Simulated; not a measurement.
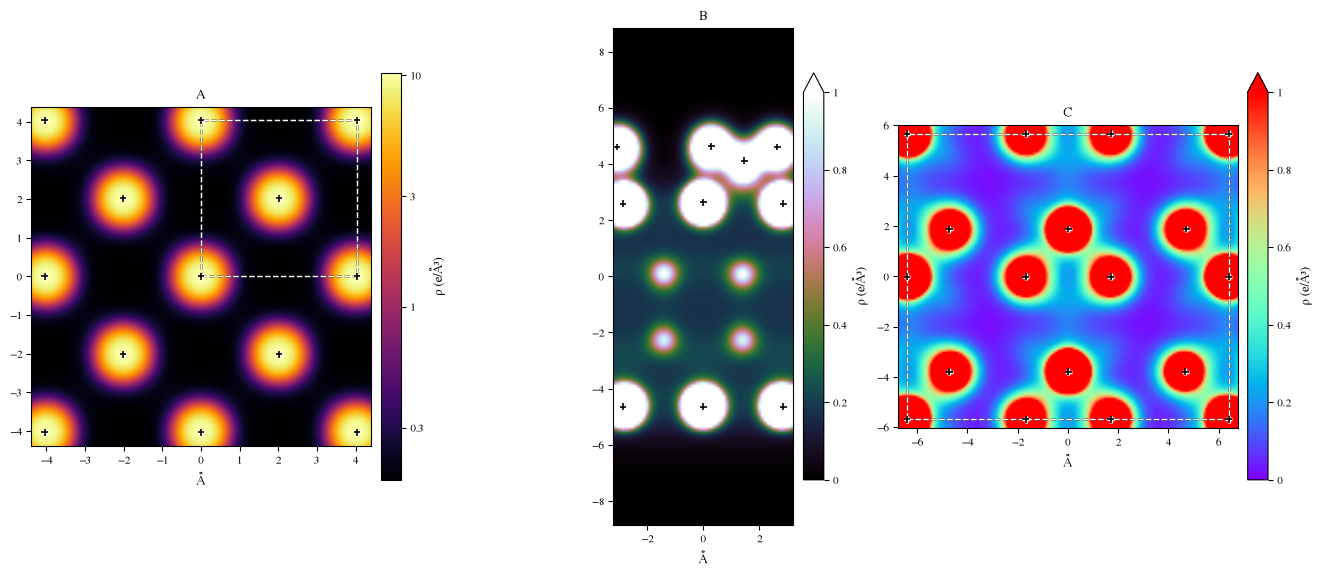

The valence pseudo-density of 3 systems, each on a plane through atoms (crosses mark nuclei in the plane).

Method: DFT PBE+D3(BJ), scalar-relativistic, plane waves, PAW.

System 1: AsW₈Se₁₅ (cell charge −1, with a compensating background) (cell with a defect), the (110) plane of the calculation cell. 

```yaml
crystal:
  lattice:
    - [6.55808, 0.00000, 0.00000]
    - [-3.27904, -5.67946, 0.00000]
    - [0.00000, 0.00000, -12.79282]
  atoms:
    - { symbol: W, position: [0.16295, 0.33208, 0.74998] }
    - { symbol: W, position: [0.66680, 0.33209, 0.74998] }
    - { symbol: W, position: [0.16551, 0.83337, 0.74987] }
    - { symbol: W, position: [0.66679, 0.83592, 0.74998] }
    - { symbol: W, position: [0.83222, 0.16672, 0.25131] }
    - { symbol: W, position: [0.33244, 0.16716, 0.25104] }
    - { symbol: W, position: [0.83177, 0.66649, 0.25105] }
    - { symbol: W, position: [0.33244, 0.66649, 0.25105] }
    - { symbol: As, position: [0.83218, 0.16669, 0.61452] }
    - { symbol: Se, position: [0.33257, 0.16747, 0.61872] }
    - { symbol: Se, position: [0.83141, 0.66631, 0.61872] }
    - { symbol: Se, position: [0.33256, 0.66632, 0.61872] }
    - { symbol: Se, position: [0.16536, 0.33329, 0.11913] }
    - { symbol: Se, position: [0.66564, 0.33329, 0.11913] }
    - { symbol: Se, position: [0.16555, 0.83338, 0.11928] }
    - { symbol: Se, position: [0.66564, 0.83357, 0.11913] }
    - { symbol: Se, position: [0.83218, 0.16670, 0.88184] }
    - { symbol: Se, position: [0.33164, 0.16562, 0.88131] }
    - { symbol: Se, position: [0.83327, 0.66724, 0.88131] }
    - { symbol: Se, position: [0.33164, 0.66723, 0.88130] }
    - { symbol: Se, position: [0.16526, 0.33324, 0.38351] }
    - { symbol: Se, position: [0.66570, 0.33323, 0.38351] }
    - { symbol: Se, position: [0.16555, 0.83338, 0.38291] }
    - { symbol: Se, position: [0.66569, 0.83368, 0.38351] }
```

System 2: Ti₁₆CO₂ (slab), the (010) plane of the calculation cell, a cut from vacuum to vacuum. Relaxed with some atoms or directions held in place (force components of up to 0.5 eV/Å remain); computed without spin polarisation.

```
CELL_PARAMETERS angstrom
5.71028 0.00000 0.00000
-2.85514 4.94525 0.00000
0.00000 0.00000 27.03363
ATOMIC_POSITIONS crystal
Ti 0.33333 0.16667 0.31442
Ti 0.33333 0.66667 0.31442
Ti 0.83333 0.16667 0.31442
Ti 0.83333 0.66667 0.31442
Ti 0.66667 0.33333 0.40066
Ti 0.66667 0.83333 0.40066
Ti 0.16667 0.33333 0.40066
Ti 0.16667 0.83333 0.40066
Ti 0.00260 0.50374 0.49071
Ti 0.99805 0.99451 0.48591
Ti 0.50071 0.50314 0.48961
Ti 0.49620 0.99433 0.48738
Ti 0.34069 0.68074 0.58326
Ti 0.33207 0.17211 0.56679
Ti 0.84183 0.68351 0.58141
Ti 0.83661 0.16596 0.56632
O 0.38316 0.66656 0.65740
C 0.58922 0.66884 0.63820
O 0.79414 0.66484 0.65624
```

System 3: Ti, the (100) plane of the conventional cell. Space group Fm-3m; computed without spin polarisation.

### Match each panel to its system.

Panel A is system 3, Ti: the plane holds Ti. Ti–Ti (2.86 Å): ρ is about 0.2 e/Å³ halfway. Panel B is system 2, Ti₁₆CO₂: the plane holds Ti, O and C. C–O (1.28 Å): ρ at the midpoint is about 2.8 e/Å³. Panel C is system 1, AsW₈Se₁₅: the plane holds W, As and Se. W–Se (2.52 Å): ρ at the midpoint is about 0.55 e/Å³.

Wall time of the runs: PBE+D3(BJ) cell relaxation, 2.9 s on 4 threads of Intel Xeon at 2.7 GHz; PBE+D3(BJ) relaxation (2 runs, 19 to 24 atoms), 77 s to 12 min each on 4 threads of Intel Xeon 6975P-C (Granite Rapids). Launch command: `dft run input.yaml --threads 4 --pin off --max-ram 10240MiB --backend cpu --events-out ev --progress --plain --runs-dir out`. The times give a sense of scale, and aren't a controlled comparison. The hosts were shared, so the times are rough. The program was a development build.
